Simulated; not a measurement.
# TaAs (I4_1md): a series of runs

Aim: see how the results for TaAs move with the level of theory and the settings. Levels: LDA, PBE. Tasks: phonons.

Program: an electronic-structure code. These are calculated values, not measurements. Logs are shortened: lines on timing, memory, paths and dates and some standing lists are left out, and cuts for length are marked.

## (1) The crystal as given

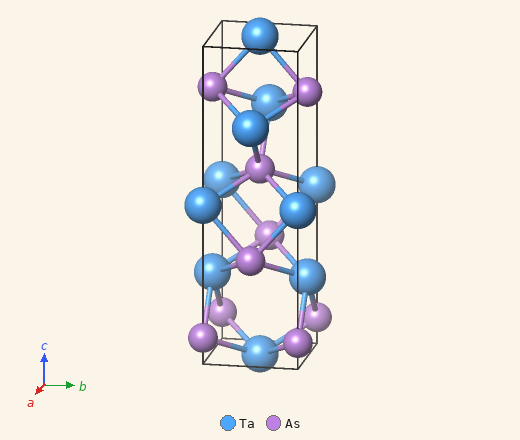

The structure, seen slightly off an axis (tantalum blue, arsenic purple).

The cell is a database's computed one.

## (2) Phonons, LDA

The input, input.yaml:

```yaml
crystal:
  lattice:
    - [-1.7218133622, 1.7218133622, 5.8679415361]
    - [1.7218133622, -1.7218133622, 5.8679415361]
    - [1.7218133622, 1.7218133622, -5.8679415361]
  atoms:
    - { symbol: Ta, position: [0.4999673, 0.4999673, 0.0] }
    - { symbol: Ta, position: [0.2499673, 0.7499673, 0.5] }
    - { symbol: As, position: [0.08263212, 0.08263212, 0.0] }
    - { symbol: As, position: [0.83263212, 0.33263212, 0.5] }
hamiltonian:
  xc: lda
  pseudopotentials: { kind: paw }
kpoints:
  mp_grid: { grid: [8, 8, 8] }
scf:
  occupations: { method: fermi_dirac, width: 0.05 }
phonons:
  method: dfpt
```

Potentials or basis: built-in PAW.

Command:

```bash
> dft run input.yaml --threads 2 --pin off --max-ram 5632MiB --backend cpu --events-out ev --progress --plain --runs-dir out
```

Standard output:

```text
Warning: RAYON_NUM_THREADS=2 ignored (pool sized by the plan → 2); use --threads N
zone centre: on kpoints.mp_grid the ground state, and the responses unless they are solved on pairs of k-points, stand on 95 of the mesh's 512 k-points, reduced under 4 symmetry operations, with k and −k counted as one. Each operation leaves every solved displacement unchanged or reverses it
Engine: dft, x86_64-unknown-linux-gnu
Pseudopotentials: kind: paw
Pseudopotential: Ta, paw, valence charge 13, recommended cutoff 420 eV (normal), Ta.paw
Pseudopotential: As, paw, valence charge 15, recommended cutoff 420 eV (normal), As.paw
Functional definition: SPW92
  exchange = slater_x
  correlation = pw_c
Crystal: 4 atoms, lattice volume = 69.585 Å³
Basis set: ecut = 420 eV, 1371 PW (Γ), exchange–correlation on 96×96×96 points (8 copies of the dense FFT grid, shifted against one another)
Bands: 34, of which v1, the nominal top of the filled ones, is band 28 counted from 1 (27 counted from 0)
Symmetry: 8 space group operations
k-points: 95 of 512 (irreducible under 4 space group operations, time reversal used)
Non-local potential: Ta, projectors of the file, l = 0: 3, l = 1: 2, l = 2: 2, l = 3: 1
Non-local potential: As, projectors of the file, l = 0: 2, l = 1: 2, l = 2: 3, l = 3: 1
PAW form: soft (Blöchl's): semilocal exchange-correlation on the pseudo side does not see the compensation charge
PAW frozen core: Ta, regenerated for the run's functional, and the local potential with it (the file was generated under x = pbe(κ = 0.804, μ = 0.2195149727645171), c = pbe(β = 0.06672455060314922))
PAW frozen core: As, regenerated for the run's functional, and the local potential with it (the file was generated under x = pbe(κ = 0.804, μ = 0.2195149727645171), c = pbe(β = 0.06672455060314922))
PAW one-centre angular grid: Ta, 590 points (default); XC on 64 Gauss nodes
PAW one-centre angular grid: As, 590 points (default); XC on 64 Gauss nodes
Initial density: superposition of atomic densities (neutral atoms: chi_scale 0, normalization atom), corrected by the library's trained network
Initial wavefunctions: pseudopotential atomic-orbital guess
Functional: x = slater, c = lda
SCF iter   1: F=—  HF=-28915.027576 eV  |F-HF|=—  |Δ(HF+E_count)|=         —  Δρ=8.89e-3  dr2=3.72e-2  ethr=1.77e-3  ⟨swp⟩=5.9  Hψ=12901  notcnv=0
preconditioner: auto → Kerker (q_TF=auto, 2.631 Å⁻¹)  [metal: Δε(μ)=0.005 eV  Ē_g=7.473 eV  σ=0.050 eV  W_gap=0.03  n_scr=24 (ndim 8)  ℏωp=19.9 eV  f_vac=0.000  D(μ)=0.93/eV (n_scr^D=2)]
SCF iter   2: F=—  HF=-28915.020609 eV  |F-HF|=—  |Δ(HF+E_count)|=   6.97e-3  Δρ=5.11e-3  dr2=1.32e-2  ethr=6.65e-5  ⟨swp⟩=1.0  Hψ=3990  notcnv=0
SCF iter   3: F=—  HF=-28915.017135 eV  |F-HF|=—  |Δ(HF+E_count)|=   3.47e-3  Δρ=6.44e-4  dr2=3.12e-4  ethr=2.36e-5  ⟨swp⟩=2.0  Hψ=4081  notcnv=0
SCF iter   4: F=—  HF=-28915.016994 eV  |F-HF|=—  |Δ(HF+E_count)|=   1.41e-4  Δρ=1.11e-4  dr2=1.03e-5  ethr=5.56e-7  ⟨swp⟩=3.0  Hψ=5181  notcnv=0
SCF iter   5: F=—  HF=-28915.016994 eV  |F-HF|=—  |Δ(HF+E_count)|=   4.67e-8  Δρ=4.14e-5  dr2=1.66e-6  ethr=1.84e-8  ⟨swp⟩=2.0  Hψ=5635  notcnv=0
SCF iter   6: F=—  HF=-28915.016947 eV  |F-HF|=—  |Δ(HF+E_count)|=   4.62e-5  Δρ=2.78e-5  dr2=5.16e-7  ethr=2.96e-9  ⟨swp⟩=2.0  Hψ=5639  notcnv=0
SCF iter   7: F=—  HF=-28915.016947 eV  |F-HF|=—  |Δ(HF+E_count)|=   8.60e-8  Δρ=5.14e-6  dr2=2.05e-8  ethr=9.21e-10  ⟨swp⟩=2.0  Hψ=3883  notcnv=0
SCF iter   8: F=—  HF=-28915.016947 eV  |F-HF|=—  |Δ(HF+E_count)|=   3.17e-9  Δρ=7.89e-7  dr2=5.56e-10  ethr=3.66e-11  ⟨swp⟩=2.0  Hψ=5625  notcnv=0
SCF iter   9: F=—  HF=-28915.016947 eV  |F-HF|=—  |Δ(HF+E_count)|=  1.89e-10  Δρ=1.45e-7  dr2=2.10e-11  ethr=1.00e-12  ⟨swp⟩=2.0  Hψ=5640  notcnv=0
SCF iter  10: F=-28915.016947 eV  HF=-28915.016947 eV  |F-HF|=0.00e0  |Δ(HF+E_count)|=  2.18e-11  Δρ=2.89e-8  dr2=5.05e-13  ethr=1.00e-12  ⟨swp⟩=7.5  Hψ=13450  notcnv=0
SCF 1 converged in 10 iterations: F = -28915.016947 eV  dr2 = 5.05e-13
DFPT response loops at Γ: preconditioner auto → Kerker (q_TF=auto, 2.631 Å⁻¹) (partly filled bands, converged f_vac=0.000); β = 1.00, the filter's whole step (`scf.mixing.beta` (0.50) is not read by the response loops under this deck's `scf.mixing.preconditioner`; to damp them name `kerker` or `kerker_dos`, under which they read `scf.mixing.beta`, and type it under 1.00, their step now; both keys bind the ground state too); Broyden in place of MSR1
SCF converged after 10 iterations
Free energy (F): -28915.016947 eV
Harris-Foulkes:  -28915.016947 eV  (|F-HF|=0.00e0)
Internal energy: -28915.009528 eV  (E = F + TS)
E sigma→0 (E₀):  -28915.013238 eV
Entropy (-TS):   -0.007419 eV (-1.855 meV/atom)
Fermi energy:    16.700188 eV
--- Per-component energies (eV) ---
  E_band       = -572.479707
  E_kinetic    = 944.984249
  E_local      = -4077.330335  (includes V_loc(G=0)·N_el)
  E_nonlocal   = -1289.024229
  E_hartree    = 2103.324009
  E_xc         = -594.587913
  E_vxc        = -571.361665  (∫ρ·V_xc dr)
  E_paw        = -19807.537346  (= ΣΔE_a)
  E_vpaw       = 213.603994  (= ΣTr[D̂ρ^β])
  E_aug_tail   = 0.000278  (compensation charges beyond the density's cutoff)
  E_ewald      = -6199.506507
  E_core_change = 4.668266  (= ΣΔE_core)
  E_smearing   = -0.007419  (= −TS)
  E_closure    = 0.000000  (closes the sum)
  Σ components = -28915.016947   (vs F -28915.016947, Δ=0.00e0)
--- Band table (eV; the first three rows and the last of 95) ---
  k-point 0: bands = ["-51.5973", "-51.5871", "-19.1216", "-19.1216", "-19.0913", "-19.0884", "-19.0793", "-19.0776", "-19.0751", "-19.0751", "-19.0743", "-19.0649", "-18.1854", "-18.1224", "-18.1224", "-17.9935", "-17.9935", "-17.9383", "2.7048", "5.1775", "9.7687", "13.5927", "14.2398", "14.2398", "14.3719", "14.7518", "15.0768", "15.0768", "17.5967", "18.2471", "19.0060", "19.7770", "19.7770", "20.0347"]
  k-point 1: bands = ["-51.5956", "-51.5862", "-19.1274", "-19.1228", "-19.0930", "-19.0878", "-19.0858", "-19.0841", "-19.0737", "-19.0736", "-19.0664", "-19.0644", "-18.1739", "-18.1414", "-18.1389", "-18.0173", "-18.0046", "-17.9367", "3.1097", "5.3219", "10.0499", "12.8239", "13.6233", "13.6512", "13.8339", "14.7382", "15.4489", "15.5862", "17.0647", "17.4631", "19.1494", "19.3714", "19.9742", "20.2640"]
  k-point 2: bands = ["-51.5914", "-51.5843", "-19.1402", "-19.1196", "-19.1058", "-19.1051", "-19.0852", "-19.0808", "-19.0710", "-19.0703", "-19.0622", "-19.0620", "-18.2103", "-18.1813", "-18.1115", "-18.0676", "-18.0350", "-17.9376", "4.1170", "5.5473", "10.9570", "11.3174", "12.1452", "12.9906", "13.0744", "14.6461", "15.7606", "16.0310", "16.7992", "17.7551", "18.4989", "19.8798", "20.3328", "20.7583"]
  k-point 94: bands = ["-51.5922", "-51.5922", "-19.1275", "-19.1275", "-19.0868", "-19.0868", "-19.0784", "-19.0784", "-19.0731", "-19.0731", "-19.0677", "-19.0677", "-18.1356", "-18.1356", "-18.0628", "-18.0628", "-17.9816", "-17.9816", "3.6962", "3.6962", "12.1564", "12.1564", "13.8219", "13.8219", "13.9248", "13.9248", "15.8101", "15.8101", "17.9043", "17.9043", "18.9487", "18.9487", "19.7068", "19.7068"]
--- Phonons (Γ-DFPT): 6 representative perturbations + reference, on 95 of 512 k-points (Σ response iterations 18) ---
  k mesh reduced under 4 symmetry operations, with k and −k counted as one. Each operation leaves every solved displacement unchanged or reverses it
  ASR residual: 3.311e-5 → 0.000e0 eV/Å²; symmetrization residual: 2.658e-6 eV/Å²
  ASR residual per site (eV/Å²): 2.65e-5 2.65e-5 3.31e-5 3.31e-5
  Γ frequencies (cm⁻¹): 0.00 0.00 0.00 119.79 119.79 158.59 218.80 218.80 238.49 238.49 239.88 248.12
  non-analytic LO–TO correction: not included (Born effective charges unavailable; polar crystals: no LO–TO splitting at Γ)
```

It took 73 s on 2 threads of Intel Xeon 6975P-C (Granite Rapids), shared host; peak memory 1.1 GiB.

Results:

```
Free energy                   : -28915.0169 eV
Band gap on the k mesh        : none (metal or under the smearing width)
Highest phonon frequency at Γ : 248 cm⁻¹
```

Phonon frequencies in cm⁻¹ (negative: imaginary):
| q point | frequencies |
| --- | --- |
| (0.000, 0.000, 0.000) | 0 0 0 120 120 159 219 219 238 238 240 248 |

Spin-orbit coupling is left out, which matters for the levels of Ta.

## (3) Phonons, PBE

Edit input.yaml of step 2 so:

```diff
@@ -11,3 +11,3 @@
 hamiltonian:
-  xc: lda
+  xc: pbe
   pseudopotentials: { kind: paw }
```

Potentials or basis: built-in PAW.

Command:

```bash
> dft run input.yaml --threads 2 --pin off --max-ram 5632MiB --backend cpu --events-out ev --progress --plain --runs-dir out
```

Standard output:

```text
Warning: RAYON_NUM_THREADS=2 ignored (pool sized by the plan → 2); use --threads N
zone centre: on kpoints.mp_grid the ground state, and the responses unless they are solved on pairs of k-points, stand on 95 of the mesh's 512 k-points, reduced under 4 symmetry operations, with k and −k counted as one. Each operation leaves every solved displacement unchanged or reverses it
[... 4 set-up lines as earlier in the session ...]
Functional definition: PBE
  parameter kappa = 0.804
  parameter beta = 0.06672455060314922
  exchange = pbe_x(kappa = kappa, mu = beta*pi^2/3)
  correlation = pbe_c(beta = beta)
Crystal: 4 atoms, lattice volume = 69.585 Å³
Basis set: ecut = 420 eV, 1371 PW (Γ), exchange–correlation on 96×96×96 points (8 copies of the dense FFT grid, shifted against one another)
Bands: 34, of which v1, the nominal top of the filled ones, is band 28 counted from 1 (27 counted from 0)
[... 1 set-up line as earlier in the session ...]
k-points: 95 of 512 (irreducible under 4 space group operations, time reversal used)
[... 7 set-up lines as earlier in the session ...]
Functional: x = pbe(κ = 0.804, μ = 0.2195149727645171), c = pbe(β = 0.06672455060314922)
SCF iter   1: F=—  HF=-29578.942658 eV  |F-HF|=—  |Δ(HF+E_count)|=         —  Δρ=7.49e-3  dr2=3.45e-2  ethr=1.77e-3  ⟨swp⟩=5.8  Hψ=12900  notcnv=0
preconditioner: auto → Kerker (q_TF=auto, 2.631 Å⁻¹)  [metal: Δε(μ)=0.009 eV  Ē_g=7.542 eV  σ=0.050 eV  W_gap=0.05  n_scr=24 (ndim 8)  ℏωp=19.9 eV  f_vac=0.000  D(μ)=0.92/eV (n_scr^D=2)]
SCF iter   2: F=—  HF=-29578.939174 eV  |F-HF|=—  |Δ(HF+E_count)|=   3.48e-3  Δρ=4.15e-3  dr2=8.78e-3  ethr=6.17e-5  ⟨swp⟩=1.5  Hψ=4073  notcnv=0  defer=2
SCF iter   3: F=—  HF=-29578.939206 eV  |F-HF|=—  |Δ(HF+E_count)|=   3.15e-5  Δρ=9.55e-4  dr2=5.19e-4  ethr=1.57e-5  ⟨swp⟩=3.0  Hψ=5668  notcnv=0  defer=2
SCF iter   4: F=—  HF=-29578.939028 eV  |F-HF|=—  |Δ(HF+E_count)|=   1.78e-4  Δρ=3.69e-4  dr2=1.04e-4  ethr=9.27e-7  ⟨swp⟩=2.0  Hψ=5630  notcnv=0  defer=2
SCF iter   5: F=—  HF=-29578.939011 eV  |F-HF|=—  |Δ(HF+E_count)|=   1.70e-5  Δρ=8.03e-5  dr2=6.10e-6  ethr=1.85e-7  ⟨swp⟩=2.0  Hψ=3850  notcnv=0  defer=2
SCF iter   6: F=—  HF=-29578.939010 eV  |F-HF|=—  |Δ(HF+E_count)|=   9.27e-7  Δρ=1.70e-5  dr2=2.06e-7  ethr=1.09e-8  ⟨swp⟩=2.0  Hψ=4092  notcnv=0  defer=2
SCF iter   7: F=—  HF=-29578.938967 eV  |F-HF|=—  |Δ(HF+E_count)|=   4.30e-5  Δρ=3.69e-6  dr2=8.86e-9  ethr=3.68e-10  ⟨swp⟩=2.0  Hψ=4119  notcnv=0  defer=2
SCF iter   8: F=—  HF=-29578.938967 eV  |F-HF|=—  |Δ(HF+E_count)|=   4.99e-9  Δρ=7.21e-7  dr2=3.94e-10  ethr=1.58e-11  ⟨swp⟩=2.0  Hψ=4118  notcnv=0  defer=2
SCF iter   9: F=—  HF=-29578.938967 eV  |F-HF|=—  |Δ(HF+E_count)|=  1.64e-10  Δρ=1.53e-7  dr2=2.28e-11  ethr=1.00e-12  ⟨swp⟩=2.0  Hψ=4105  notcnv=0  defer=2
SCF iter  10: F=-29578.938967 eV  HF=-29578.938967 eV  |F-HF|=3.64e-12  |Δ(HF+E_count)|=  3.64e-12  Δρ=4.17e-8  dr2=1.33e-12  ethr=1.00e-12  ⟨swp⟩=7.8  Hψ=13527  notcnv=0
SCF 1 converged in 10 iterations: F = -29578.938967 eV  dr2 = 1.33e-12
DFPT response loops at Γ: preconditioner auto → Kerker (q_TF=auto, 2.631 Å⁻¹) (partly filled bands, converged f_vac=0.000); β = 1.00, the filter's whole step (`scf.mixing.beta` (0.50) is not read by the response loops under this deck's `scf.mixing.preconditioner`; to damp them name `kerker` or `kerker_dos`, under which they read `scf.mixing.beta`, and type it under 1.00, their step now; both keys bind the ground state too); Broyden in place of MSR1
SCF converged after 10 iterations
Free energy (F): -29578.938967 eV
Harris-Foulkes:  -29578.938967 eV  (|F-HF|=3.64e-12)
Internal energy: -29578.931640 eV  (E = F + TS)
E sigma→0 (E₀):  -29578.935304 eV
Entropy (-TS):   -0.007326 eV (-1.832 meV/atom)
Fermi energy:    17.070644 eV
--- Per-component energies (eV) ---
  E_band       = -552.230308
  E_kinetic    = 943.609475
  E_local      = -4047.199951  (includes V_loc(G=0)·N_el)
  E_nonlocal   = -1311.158989
  E_hartree    = 2099.530470
  E_xc         = -598.326028
  E_vxc        = -570.903407  (∫ρ·V_xc dr)
  E_paw        = -20465.880397  (= ΣΔE_a)
  E_vpaw       = 234.361354  (= ΣTr[D̂ρ^β])
  E_aug_tail   = 0.000286  (compensation charges beyond the density's cutoff)
  E_ewald      = -6199.506507
  E_smearing   = -0.007326  (= −TS)
  E_closure    = 0.000000  (closes the sum)
  Σ components = -29578.938967   (vs F -29578.938967, Δ=0.00e0)
--- Band table (eV; the first three rows and the last of 95) ---
  k-point 0: bands = ["-51.2725", "-51.2624", "-18.7020", "-18.7020", "-18.6711", "-18.6673", "-18.6558", "-18.6543", "-18.6543", "-18.6541", "-18.6515", "-18.6426", "-17.8701", "-17.8021", "-17.8021", "-17.6798", "-17.6798", "-17.6238", "3.0506", "5.5469", "10.0765", "13.9313", "14.5824", "14.5824", "14.7069", "15.1057", "15.4184", "15.4184", "17.9799", "18.6407", "19.3845", "20.1494", "20.1494", "20.4123"]
  k-point 1: bands = ["-51.2708", "-51.2615", "-18.7085", "-18.7037", "-18.6723", "-18.6659", "-18.6644", "-18.6619", "-18.6524", "-18.6508", "-18.6442", "-18.6422", "-17.8579", "-17.8219", "-17.8177", "-17.7036", "-17.6901", "-17.6220", "3.4571", "5.6945", "10.3586", "13.1526", "13.9591", "13.9876", "14.1451", "15.0929", "15.8071", "15.9470", "17.4355", "17.8418", "19.5206", "19.7625", "20.3647", "20.6674"]
  k-point 2: bands = ["-51.2666", "-51.2595", "-18.7227", "-18.7010", "-18.6847", "-18.6844", "-18.6647", "-18.6597", "-18.6484", "-18.6483", "-18.6398", "-18.6397", "-17.8909", "-17.8585", "-17.7946", "-17.7537", "-17.7193", "-17.6221", "4.4716", "5.9283", "11.2620", "11.6478", "12.4710", "13.3025", "13.3827", "14.9994", "16.1022", "16.3921", "17.1691", "18.1171", "18.8847", "20.2868", "20.7514", "21.1747"]
  k-point 94: bands = ["-51.2674", "-51.2674", "-18.7085", "-18.7085", "-18.6661", "-18.6661", "-18.6550", "-18.6550", "-18.6507", "-18.6507", "-18.6459", "-18.6459", "-17.8169", "-17.8169", "-17.7477", "-17.7477", "-17.6667", "-17.6667", "4.0478", "4.0478", "12.4881", "12.4881", "14.1726", "14.1726", "14.2627", "14.2627", "16.1275", "16.1275", "18.2920", "18.2920", "19.3496", "19.3496", "20.1219", "20.1219"]
--- Phonons (Γ-DFPT): 6 representative perturbations + reference, on 95 of 512 k-points (Σ response iterations 18) ---
  k mesh reduced under 4 symmetry operations, with k and −k counted as one. Each operation leaves every solved displacement unchanged or reverses it
  ASR residual: 4.096e-5 → 0.000e0 eV/Å²; symmetrization residual: 2.748e-6 eV/Å²
  ASR residual per site (eV/Å²): 4.10e-5 4.10e-5 2.31e-5 2.31e-5
  Γ frequencies (cm⁻¹): 0.00 0.00 0.00 121.30 121.30 164.25 227.46 227.46 246.60 249.21 249.21 254.33
  non-analytic LO–TO correction: not included (Born effective charges unavailable; polar crystals: no LO–TO splitting at Γ)
```

It took 73 s on 2 threads of Intel Xeon 6975P-C (Granite Rapids), shared host; peak memory 1.2 GiB.

Results:

* Free energy: -29578.9390 eV
* Band gap on the k mesh: none (metal or under the smearing width)
* Highest phonon frequency at Γ: 254 cm⁻¹

Phonon frequencies in cm⁻¹ (negative: imaginary):
```
              q point                                frequencies
(0.000, 0.000, 0.000)  0 0 0 121 121 164 227 227 247 249 249 254
```

The run has no spin-orbit coupling, so splittings on Ta are missing.
